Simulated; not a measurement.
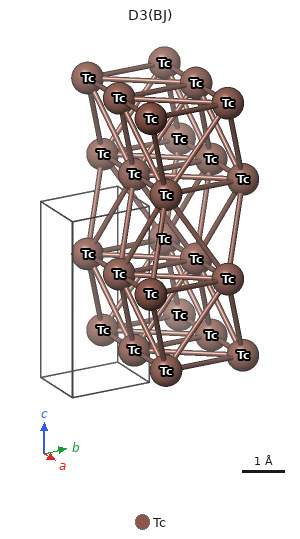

A crystal of Tc (set up in P6_3/mmc), relaxed (cell and atoms) with several dispersion corrections. The picture shows the result with D3(BJ). The picture is a ball-and-stick view of the cell of the calculation, repeated 3 × 2 × 2 with one cell outlined, seen slightly off an axis.

Computed with an electronic-structure code: PBEsol, built-in PAW. Set-up: plane-wave cutoff 500 eV; k-point mesh 11 × 11 × 6; occupations fermi-dirac; smearing width 0.05 eV; no spin polarisation; cell and atoms relaxed; force threshold 0.01 eV/Å.

```
dispersion correction  volume (Å³/atom)  a (Å)  c (Å)
           D3(BJ)-ATM                 ?      ?      ?
               D3(BJ)            13.693  2.701  4.334
                   D4            13.842  2.711  4.350
                 none            14.001  2.721  4.367
```

Question: Estimate the missing row from the others, and compare with the calculation.

Answer: With D3(BJ)-ATM the volume falls between D3(BJ) (13.693) and D4 (13.842). The calculation gives 13.765 Å³/atom (a = 2.706 Å, c = 4.342 Å). In order of volume: D3(BJ) < D3(BJ)-ATM < D4 < none; the spread is 2.2 %.

Whether another phase lies lower wasn't checked.

Timing: 4 timed runs behind this (inputs of 2 atoms) took 5.6 to 8.1 s of wall time each, on 2 threads of Arm Neoverse V2. Of these: PBEsol cell relaxation, 5.6 s; PBEsol+D4 cell relaxation, 6.3 s; PBEsol+D3(BJ) cell relaxation, 8.1 s. The times give a sense of scale, and aren't a controlled comparison. The hosts were shared, and the program was a development build.
